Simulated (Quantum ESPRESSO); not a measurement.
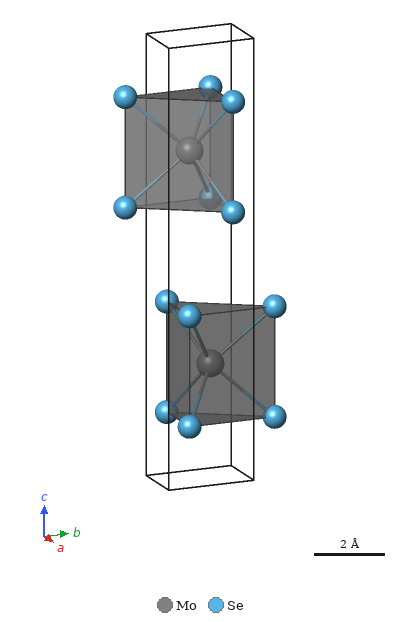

The input geometry (polyhedral view of the cell of the calculation, seen slightly off an axis; polyhedra are completed across the faces of the cell). An atom can appear more than once, as a periodic image.

# Run report: MoSe2, single-point calculation

- system: MoSe2 (P6₃/mmc, 6 atoms in the cell)
- method: Kohn-Sham DFT of a periodic cell, PBEsol, GBRV 1.5 PBEsol, no spin polarisation (Quantum ESPRESSO 7.5)

The structure derives from an entry of the Crystallography Open Database. The volume is scaled by 0.98.

## What the program printed
```
This program is part of the open-source Quantum ESPRESSO suite
     for quantum simulation of materials; please cite
         "P. Giannozzi et al., J. Phys.:Condens. Matter 21 395502 (2009);
         "P. Giannozzi et al., J. Phys.:Condens. Matter 29 465901 (2017);
         "P. Giannozzi et al., J. Chem. Phys. 152 154105 (2020);
          URL
     in publications or presentations arising from this work. More details at

     Message from routine setup:
     using ibrav=0 with symmetry is DISCOURAGED, use correct ibrav instead

     K-points division:     npool     =       2
     Subspace diagonalization in iterative solution of the eigenvalue problem:
     a serial algorithm will be used

     G-vector sticks info
     --------------------
     sticks:   dense  smooth     PW     G-vecs:    dense   smooth      PW
     Sum         955     475    151                92181    32593    5523

     Using Slab Decomposition

     bravais-lattice index     =            0
     lattice parameter (alat)  =       6.1717  a.u.
     unit-cell volume          =     798.7422 (a.u.)^3
     number of atoms/cell      =            6
     number of atomic types    =            2
     number of electrons       =        52.00
     number of Kohn-Sham states=           36
     kinetic-energy cutoff     =      45.0000  Ry
     charge density cutoff     =     360.0000  Ry
     scf convergence threshold =      1.2E-09
     mixing beta               =       0.5000
     number of iterations used =            8  plain     mixing
     Exchange-correlation= SLA  PW   PSX  PSC
                           (   1   4  10   8   0   0   0)

     celldm(1)=   6.171717  celldm(2)=   0.000000  celldm(3)=   0.000000
     celldm(4)=   0.000000  celldm(5)=   0.000000  celldm(6)=   0.000000

     crystal axes: (cart. coord. in units of alat)
               a(1) = (   1.000000   0.000000   0.000000 )
               a(2) = (  -0.500000   0.866025   0.000000 )
               a(3) = (   0.000000   0.000000   3.923358 )

     reciprocal axes: (cart. coord. in units 2 pi/alat)
               b(1) = (  1.000000  0.577350 -0.000000 )
               b(2) = (  0.000000  1.154701  0.000000 )
               b(3) = (  0.000000 -0.000000  0.254884 )

     PseudoPot. # 1 for Mo read from file:
     mo_pbesol_v1.uspp.F.UPF
     Pseudo is Ultrasoft + core correction, Zval = 14.0
     Generated by new atomic code, or converted to UPF format
     Using radial grid of  889 points,  6 beta functions with:
                l(1) =   0
                l(2) =   0
                l(3) =   1
                l(4) =   1
                l(5) =   2
                l(6) =   2
     Q(r) pseudized with  6 coefficients,  rinner =    1.000   1.000   1.000
                                                       1.000   1.000

     PseudoPot. # 2 for Se read from file:
     se_pbesol_v1.uspp.F.UPF
     Pseudo is Ultrasoft + core correction, Zval =  6.0
     Generated by new atomic code, or converted to UPF format
     Using radial grid of  877 points,  6 beta functions with:
                l(1) =   0
                l(2) =   0
                l(3) =   1
                l(4) =   1
                l(5) =   2
                l(6) =   2
     Q(r) pseudized with  8 coefficients,  rinner =    1.300   1.300   1.300
                                                       1.300   1.300

     atomic species   valence    mass     pseudopotential
     Mo               14.00    95.95000     Mo( 1.00)
     Se                6.00    78.97100     Se( 1.00)

     24 Sym. Ops., with inversion, found (12 have fractional translation)

   Cartesian axes

     site n.     atom                  positions (alat units)
         1        Mo     tau(   1) = (   0.5000000   0.2886751   2.9425182  )
         2        Mo     tau(   2) = (  -0.0000000   0.5773503   0.9808394  )
         3        Se     tau(   3) = (   0.5000000   0.2886751   1.4712591  )
         4        Se     tau(   4) = (  -0.0000000   0.5773503   3.4329380  )
         5        Se     tau(   5) = (   0.5000000   0.2886751   0.4904197  )
         6        Se     tau(   6) = (  -0.0000000   0.5773503   2.4520985  )

     number of k points=    24  Fermi-Dirac smearing, width (Ry)=  0.0037
                       cart. coord. in units 2pi/alat
        k(    1) = (   0.0000000   0.0000000   0.0000000), wk =   0.0123457
        k(    2) = (   0.0000000   0.0000000  -0.1274419), wk =   0.0123457
        k(    3) = (   0.0000000   0.1283001   0.0000000), wk =   0.0740741
        k(    4) = (   0.0000000   0.1283001  -0.1274419), wk =   0.0740741
        k(    5) = (   0.0000000   0.2566001   0.0000000), wk =   0.0740741
        k(    6) = (   0.0000000   0.2566001  -0.1274419), wk =   0.0740741
        k(    7) = (   0.0000000   0.3849002   0.0000000), wk =   0.0740741
        k(    8) = (   0.0000000   0.3849002  -0.1274419), wk =   0.0740741
        k(    9) = (   0.0000000   0.5132002   0.0000000), wk =   0.0740741
        k(   10) = (   0.0000000   0.5132002  -0.1274419), wk =   0.0740741
        k(   11) = (   0.1111111   0.1924501   0.0000000), wk =   0.0740741
        k(   12) = (   0.1111111   0.1924501  -0.1274419), wk =   0.0740741
        k(   13) = (   0.1111111   0.3207501   0.0000000), wk =   0.1481481
        k(   14) = (   0.1111111   0.3207501  -0.1274419), wk =   0.1481481
        k(   15) = (   0.1111111   0.4490502   0.0000000), wk =   0.1481481
        k(   16) = (   0.1111111   0.4490502  -0.1274419), wk =   0.1481481
        k(   17) = (   0.1111111   0.5773503   0.0000000), wk =   0.0740741
        k(   18) = (   0.1111111   0.5773503  -0.1274419), wk =   0.0740741
        k(   19) = (   0.2222222   0.3849002   0.0000000), wk =   0.0740741
        k(   20) = (   0.2222222   0.3849002  -0.1274419), wk =   0.0740741
        k(   21) = (   0.2222222   0.5132002   0.0000000), wk =   0.1481481
        k(   22) = (   0.2222222   0.5132002  -0.1274419), wk =   0.1481481
        k(   23) = (   0.3333333   0.5773503   0.0000000), wk =   0.0246914
        k(   24) = (   0.3333333   0.5773503  -0.1274419), wk =   0.0246914

     Dense  grid:    92181 G-vectors     FFT dimensions: (  40,  40, 150)

     Smooth grid:    32593 G-vectors     FFT dimensions: (  27,  27, 108)

     Initial potential from superposition of free atoms

     starting charge      51.9978, renormalised to      52.0000
     Starting wfcs are   42 randomized atomic wfcs

     Self-consistent Calculation

     iteration #  1     ecut=    45.00 Ry     beta= 0.50
     Davidson diagonalization with overlap
     ethr =  1.00E-02,  avg # of iterations =  3.5

     Threshold (ethr) on eigenvalues was too large:
     Diagonalizing with lowered threshold

     Davidson diagonalization with overlap
     ethr =  7.78E-04,  avg # of iterations =  1.0

     total energy              =    -452.01498274 Ry
     estimated scf accuracy    <       0.41914038 Ry

     iteration #  2     ecut=    45.00 Ry     beta= 0.50
     Davidson diagonalization with overlap
     ethr =  8.06E-04,  avg # of iterations =  2.7

     total energy              =    -452.00233927 Ry
     estimated scf accuracy    <       1.49365955 Ry

     iteration #  3     ecut=    45.00 Ry     beta= 0.50
     Davidson diagonalization with overlap
     ethr =  8.06E-04,  avg # of iterations =  2.1

     total energy              =    -452.20083071 Ry
     estimated scf accuracy    <       0.00967592 Ry

     iteration #  4     ecut=    45.00 Ry     beta= 0.50
     Davidson diagonalization with overlap
     ethr =  1.86E-05,  avg # of iterations =  4.5

     total energy              =    -452.20228057 Ry
     estimated scf accuracy    <       0.00116451 Ry

     iteration #  5     ecut=    45.00 Ry     beta= 0.50
     Davidson diagonalization with overlap
     ethr =  2.24E-06,  avg # of iterations =  3.8

     total energy              =    -452.20251576 Ry
     estimated scf accuracy    <       0.00010223 Ry

     iteration #  6     ecut=    45.00 Ry     beta= 0.50
     Davidson diagonalization with overlap
     ethr =  1.97E-07,  avg # of iterations =  5.9

     total energy              =    -452.20261329 Ry
     estimated scf accuracy    <       0.00001724 Ry

     iteration #  7     ecut=    45.00 Ry     beta= 0.50
     Davidson diagonalization with overlap
     ethr =  3.32E-08,  avg # of iterations =  4.3

     total energy              =    -452.20262028 Ry
     estimated scf accuracy    <       0.00000115 Ry

     iteration #  8     ecut=    45.00 Ry     beta= 0.50
     Davidson diagonalization with overlap
     ethr =  2.21E-09,  avg # of iterations =  5.0

     total energy              =    -452.20262100 Ry
     estimated scf accuracy    <       0.00000010 Ry

     iteration #  9     ecut=    45.00 Ry     beta= 0.50
     Davidson diagonalization with overlap
     ethr =  2.01E-10,  avg # of iterations =  4.5

     total energy              =    -452.20262104 Ry
     estimated scf accuracy    <       0.00000001 Ry

     iteration # 10     ecut=    45.00 Ry     beta= 0.50
     Davidson diagonalization with overlap
     ethr =  2.33E-11,  avg # of iterations =  4.3

     End of self-consistent calculation

          k = 0.0000 0.0000 0.0000 (  4107 PWs)   bands (ev):

   -50.2521 -50.2521 -24.4752 -24.4750 -24.2742 -24.2742 -24.2742 -24.2742
    -4.2780  -4.0358  -3.1142  -2.7202   4.1254   5.1833   7.5392   7.9382
     7.9382   7.9506   7.9506   9.0447   9.0447   9.0842   9.0842   9.7996
    10.0967  10.9808  13.4258  13.4258  13.4765  13.4765  13.7462  13.7462
    13.9319  13.9319  16.1435  16.4911

          k = 0.0000 0.0000-0.1274 (  4132 PWs)   bands (ev):

   -50.2521 -50.2521 -24.4751 -24.4751 -24.2742 -24.2742 -24.2742 -24.2742
    -4.1740  -4.1740  -2.9022  -2.9022   4.5661   4.5661   7.9443   7.9443
     7.9443   7.9443   8.5150   8.5150   9.0645   9.0645   9.0645   9.0645
    10.7746  10.7746  13.4433  13.4433  13.4433  13.4433  13.8464  13.8464
    13.8464  13.8464  16.3457  16.3457

          k = 0.0000 0.1283 0.0000 (  4099 PWs)   bands (ev):

   -50.2488 -50.2488 -24.4672 -24.4672 -24.3106 -24.3106 -24.2824 -24.2823
    -4.0972  -3.8580  -3.0174  -2.6420   4.3341   5.3848   7.2495   7.5108
     7.5404   8.1167   8.1384   8.4122   8.7605   8.8089   9.1675   9.8168
    10.2947  10.6585  13.0428  13.1217  13.1419  13.3997  13.4450  13.6715
    13.6743  13.7939  17.0676  17.3525

          k = 0.0000 0.1283-0.1274 (  4120 PWs)   bands (ev):

   -50.2488 -50.2488 -24.4672 -24.4672 -24.3106 -24.3106 -24.2824 -24.2824
    -3.9952  -3.9952  -2.8138  -2.8138   4.7617   4.7617   7.5220   7.5220
     7.9982   7.9982   8.1272   8.1272   8.7850   8.7850   9.3106   9.3106
    10.5733  10.5733  13.0555  13.0555  13.3199  13.3199  13.5229  13.5229
    13.7693  13.7693  17.2331  17.2331

          k = 0.0000 0.2566 0.0000 (  4075 PWs)   bands (ev):

   -50.2404 -50.2404 -24.4471 -24.4471 -24.4018 -24.4018 -24.3030 -24.3030
    -3.5987  -3.3732  -2.7502  -2.4307   4.8189   5.7482   6.6195   6.6388
     6.7867   7.3510   8.1783   8.2413   8.5900   8.6407   8.9453   9.6492
     9.8193   9.8264  12.2244  12.8526  12.8760  13.0727  13.1163  13.5230
    14.1433  14.3948  17.9678  18.5097

          k = 0.0000 0.2566-0.1274 (  4080 PWs)   bands (ev):

   -50.2404 -50.2404 -24.4472 -24.4472 -24.4018 -24.4018 -24.3030 -24.3030
    -3.5045  -3.5045  -2.5727  -2.5727   5.1795   5.1795   6.6433   6.6433
     7.1919   7.1919   8.2077   8.2077   8.6175   8.6175   9.2066   9.2066
     9.8456   9.8456  12.5370  12.5370  12.9843  12.9843  13.3328  13.3328
    14.2811  14.2811  18.2112  18.2112

          k = 0.0000 0.3849 0.0000 (  4068 PWs)   bands (ev):

   -50.2309 -50.2309 -24.5039 -24.5038 -24.4243 -24.4242 -24.3264 -24.3264
    -2.9282  -2.7411  -2.3938  -2.1651   4.8849   5.2738   5.9161   6.0738
     6.2801   6.7210   7.6547   7.7280   8.5526   9.1510   9.1656   9.2085
     9.2647   9.4441  12.2293  12.4700  12.6424  13.0051  13.2930  14.3533
    14.4685  14.8601  17.2378  17.8561

          k = 0.0000 0.3849-0.1274 (  4072 PWs)   bands (ev):

   -50.2309 -50.2309 -24.5038 -24.5038 -24.4243 -24.4243 -24.3264 -24.3264
    -2.8529  -2.8529  -2.2614  -2.2614   5.0602   5.0602   5.9456   5.9456
     6.5767   6.5767   7.6901   7.6901   8.7685   8.7685   9.2092   9.2092
     9.3945   9.3945  12.5486  12.5486  12.5489  12.5489  13.8701  13.8701
    14.6694  14.6694  17.3280  17.3280

          k = 0.0000 0.5132 0.0000 (  4060 PWs)   bands (ev):

   -50.2246 -50.2246 -24.5695 -24.5694 -24.4093 -24.4093 -24.3416 -24.3416
    -2.3835  -2.2664  -2.1058  -1.9859   4.3663   4.6491   5.3854   5.5780
     6.0093   6.6638   7.3618   7.4403   8.4413   8.7647   9.4507   9.5048
     9.6552   9.6979  12.3608  12.4282  12.6312  13.0061  13.6652  14.5970
    14.8594  15.0755  15.8944  16.4479

          k = 0.0000 0.5132-0.1274 (  4038 PWs)   bands (ev):

   -50.2246 -50.2246 -24.5694 -24.5694 -24.4093 -24.4093 -24.3415 -24.3415
    -2.3370  -2.3370  -2.0337  -2.0337   4.4992   4.4992   5.4277   5.4277
     6.4032   6.4032   7.3998   7.3998   8.5676   8.5676   9.5780   9.5780
     9.6016   9.6016  12.3912  12.3912  12.8140  12.8140  14.1463  14.1463
    14.8334  14.8334  16.3054  16.3054

          k = 0.1111 0.1925 0.0000 (  4091 PWs)   bands (ev):

   -50.2430 -50.2430 -24.4532 -24.4532 -24.3712 -24.3712 -24.3000 -24.3000
    -3.7569  -3.5260  -2.8347  -2.4965   4.6919   5.6995   6.8828   6.9236
     6.9393   7.7897   8.0346   8.1712   8.4051   8.4289   9.3577   9.7526
    10.0795  10.1724  12.3363  12.6500  12.9864  13.0755  13.0831  13.2663
    14.1122  14.3599  18.1512  18.5991

          k = 0.1111 0.1925-0.1274 (  4078 PWs)   bands (ev):

   -50.2430 -50.2430 -24.4532 -24.4532 -24.3712 -24.3712 -24.3000 -24.3000
    -3.6598  -3.6598  -2.6483  -2.6483   5.0839   5.0839   6.9129   6.9129
     7.5190   7.5190   8.0829   8.0829   8.4195   8.4195   9.5028   9.5028
    10.1069  10.1069  12.5300  12.5300  13.0399  13.0399  13.1667  13.1667
    14.2368  14.2368  18.4126  18.4126

          k = 0.1111 0.3208 0.0000 (  4081 PWs)   bands (ev):

   -50.2340 -50.2340 -24.4603 -24.4603 -24.4318 -24.4317 -24.3295 -24.3295
    -3.1664  -2.9614  -2.5179  -2.2523   5.0464   5.6415   6.3155   6.3301
     6.6784   6.7158   7.2807   7.6365   8.5839   8.6226   9.2124   9.5483
     9.5728   9.5939  11.8857  12.6099  12.6712  12.7667  13.1292  13.5420
    14.4183  15.0012  18.4044  18.5461

          k = 0.1111 0.3208-0.1274 (  4070 PWs)   bands (ev):

   -50.2340 -50.2340 -24.4603 -24.4603 -24.4317 -24.4317 -24.3295 -24.3295
    -3.0827  -3.0827  -2.3666  -2.3666   5.3036   5.3036   6.2809   6.2809
     6.7739   6.7739   7.4923   7.4923   8.6018   8.6018   9.3139   9.3139
     9.5936   9.5936  12.2221  12.2221  12.7417  12.7417  13.3653  13.3653
    14.6930  14.6930  18.3971  18.3971

          k = 0.1111 0.4491 0.0000 (  4066 PWs)   bands (ev):

   -50.2261 -50.2261 -24.5372 -24.5372 -24.4128 -24.4128 -24.3556 -24.3556
    -2.5360  -2.3895  -2.1811  -2.0178   4.7355   5.0153   5.6078   5.7369
     6.1585   6.7719   7.1132   7.4168   8.4687   8.6477   8.7128   9.0099
     9.7324   9.8058  12.1242  12.5738  12.7029  12.9926  13.3138  14.1756
    14.3475  15.2375  16.7213  17.4024

          k = 0.1111 0.4491-0.1274 (  4058 PWs)   bands (ev):

   -50.2261 -50.2261 -24.5372 -24.5372 -24.4128 -24.4128 -24.3556 -24.3556
    -2.4784  -2.4784  -2.0838  -2.0838   4.8674   4.8674   5.6368   5.6368
     6.4593   6.4593   7.3357   7.3357   8.5241   8.5241   8.8554   8.8554
     9.7757   9.7757  12.3820  12.3820  12.7294  12.7294  13.8307  13.8307
    14.7117  14.7117  17.2093  17.2093

          k = 0.1111 0.5774 0.0000 (  4046 PWs)   bands (ev):

   -50.2229 -50.2229 -24.5672 -24.5672 -24.4053 -24.4053 -24.3660 -24.3660
    -2.2329  -2.1445  -2.0156  -1.9307   4.4542   4.7214   5.2940   5.3478
     6.0763   6.6791   7.1764   7.3331   8.4368   8.5357   8.7773   8.8070
     9.8918  10.0779  12.3466  12.4674  12.7977  13.1077  13.8094  13.9169
    14.6284  15.1364  16.1095  16.3285

          k = 0.1111 0.5774-0.1274 (  4068 PWs)   bands (ev):

   -50.2230 -50.2230 -24.5672 -24.5672 -24.4053 -24.4053 -24.3660 -24.3660
    -2.1972  -2.1972  -1.9647  -1.9647   4.5808   4.5808   5.2995   5.2995
     6.3660   6.3660   7.3153   7.3153   8.5235   8.5235   8.7140   8.7140
     9.9951   9.9951  12.4015  12.4015  12.9469  12.9469  14.0832  14.0832
    14.5195  14.5195  16.4878  16.4878

          k = 0.2222 0.3849 0.0000 (  4061 PWs)   bands (ev):

   -50.2267 -50.2266 -24.5099 -24.5099 -24.4142 -24.4142 -24.3760 -24.3760
    -2.5993  -2.4417  -2.2091  -2.0274   5.0276   5.3080   5.7484   5.8993
     6.5340   6.7095   6.7998   7.3864   7.7954   7.8874   9.0238   9.2107
     9.7030   9.7753  11.9213  12.7218  12.7658  12.8065  12.9560  13.6698
    14.4438  15.4065  17.6995  18.0702

          k = 0.2222 0.3849-0.1274 (  4078 PWs)   bands (ev):

   -50.2267 -50.2267 -24.5099 -24.5099 -24.4142 -24.4142 -24.3760 -24.3760
    -2.5374  -2.5374  -2.1014  -2.1014   5.1636   5.1636   5.8214   5.8214
     6.4920   6.4920   7.2779   7.2779   7.8170   7.8170   9.0690   9.0690
     9.7429   9.7429  12.2649  12.2649  12.7447  12.7447  13.4056  13.4056
    14.8901  14.8901  18.0423  18.0423

          k = 0.2222 0.5132 0.0000 (  4064 PWs)   bands (ev):

   -50.2219 -50.2219 -24.5340 -24.5339 -24.4145 -24.4145 -24.4027 -24.4027
    -2.1556  -2.0749  -1.9596  -1.8764   4.9708   5.1462   5.1728   5.2726
     6.3553   6.7640   6.9260   7.2042   7.3890   7.5387   8.4652   8.8423
     9.9810  10.1561  12.1193  12.3032  12.9246  13.1000  13.4318  13.8718
    14.5647  15.3950  16.6349  17.1602

          k = 0.2222 0.5132-0.1274 (  4074 PWs)   bands (ev):

   -50.2219 -50.2219 -24.5340 -24.5340 -24.4145 -24.4145 -24.4027 -24.4027
    -2.1234  -2.1234  -1.9099  -1.9099   5.0561   5.0561   5.2266   5.2266
     6.4452   6.4452   7.1557   7.1557   7.5391   7.5391   8.5816   8.5816
    10.0690  10.0690  12.2208  12.2208  13.1030  13.1030  13.5276  13.5276
    14.9042  14.9042  17.1420  17.1420

          k = 0.3333 0.5774 0.0000 (  4068 PWs)   bands (ev):

   -50.2202 -50.2202 -24.5070 -24.5070 -24.4636 -24.4636 -24.3988 -24.3988
    -1.9733  -1.9733  -1.8388  -1.8388   4.9013   5.0759   5.5797   5.5797
     6.0200   6.2841   6.8721   6.8721   7.2190   7.2190   8.4804   8.4804
    10.2482  10.4407  11.8523  11.8523  12.6670  13.7024  13.7024  13.7603
    15.1377  15.1377  16.2438  17.6074

          k = 0.3333 0.5774-0.1274 (  4044 PWs)   bands (ev):

   -50.2202 -50.2202 -24.5069 -24.5069 -24.4635 -24.4635 -24.3987 -24.3987
    -1.9732  -1.9732  -1.8389  -1.8389   4.9795   4.9795   5.6091   5.6091
     6.1607   6.1607   6.6330   6.6330   7.5665   7.5665   8.3291   8.3291
    10.3325  10.3325  11.8542  11.8542  13.1501  13.1501  13.7559  13.7559
    15.0338  15.0338  17.1399  17.1399

     the Fermi energy is    11.3489 ev

!    total energy              =    -452.20262104 Ry
     estimated scf accuracy    <          8.9E-10 Ry
     smearing contrib. (-TS)   =      -0.00000061 Ry
     internal energy E=F+TS    =    -452.20262044 Ry

     The total energy is F=E-TS. E is the sum of the following terms:
     one-electron contribution =    -180.33711416 Ry
     hartree contribution      =     113.12980754 Ry
     xc contribution           =    -156.53161928 Ry
     ewald contribution        =    -228.46369454 Ry

     convergence has been achieved in  10 iterations

     Computing stress (Cartesian axis) and pressure

          total   stress  (Ry/bohr**3)                   (kbar)     P=       59.61
   0.00026144  -0.00000000   0.00000000           38.46       -0.00        0.00
   0.00000000   0.00026144   0.00000000            0.00       38.46        0.00
  -0.00000000   0.00000000   0.00069276           -0.00        0.00      101.91

=------------------------------------------------------------------------------=
   JOB DONE.
=------------------------------------------------------------------------------=
```

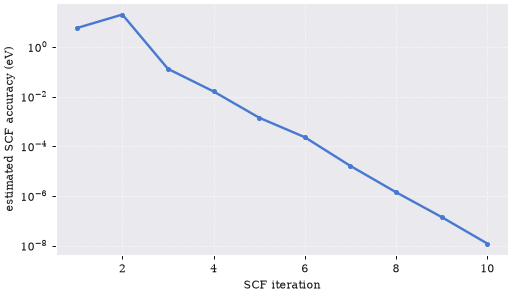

Convergence of the self-consistent field: estimated SCF accuracy against the iteration. The field takes 10 iterations in all.

The run was set up as follows.

## Input file
```
&CONTROL
  calculation = 'scf'
  prefix = 'pwscf'
  outdir = './tmp'
  pseudo_dir = './pseudo'
  tstress = .true.
  disk_io = 'nowf'
/
&SYSTEM
  ibrav = 0
  nat = 6
  ntyp = 2
  ecutwfc = 45
  ecutrho = 360
  nbnd = 36
  occupations = 'smearing'
  smearing = 'fd'
  degauss = 0.00367493
/
&ELECTRONS
  conv_thr = 1.2d-09
  electron_maxstep = 120
  mixing_beta = 0.5
/
ATOMIC_SPECIES
Mo    95.9500 mo_pbesol_v1.uspp.F.UPF
Se    78.9710 se_pbesol_v1.uspp.F.UPF
CELL_PARAMETERS angstrom
   3.2659322210    0.0000000000    0.0000000000
  -1.6329661105    2.8283802704    0.0000000000
   0.0000000000    0.0000000000   12.8134202101
ATOMIC_POSITIONS crystal
Mo     0.6666666667    0.3333333333    0.7500000000
Mo     0.3333333333    0.6666666667    0.2500000000
Se     0.6666666667    0.3333333333    0.3750000000
Se     0.3333333333    0.6666666667    0.8750000000
Se     0.6666666667    0.3333333333    0.1250000000
Se     0.3333333333    0.6666666667    0.6250000000
K_POINTS automatic
9 9 2 0 0 0
```

Launched with:
```bash
OMP_NUM_THREADS=1 mpirun -n 2 pw.x -nk 2 -in pw.in > pw.out
```

## Key numbers

- outcome: converged
- space group (tolerance 0.01 Å): P6₃/mmc (194)
- electrons treated: 52
- free energy: −6152.5301 eV
- Fermi energy: 11.349 eV
- gap on the k-point mesh: 0.87 eV
- pressure: 5.96 GPa
- hardware: 2 threads of Intel Xeon (Granite Rapids), 16 GiB of memory available, shared host
- wall time: 32 s (CPU time 63 s)
- peak memory: 0.52 GiB
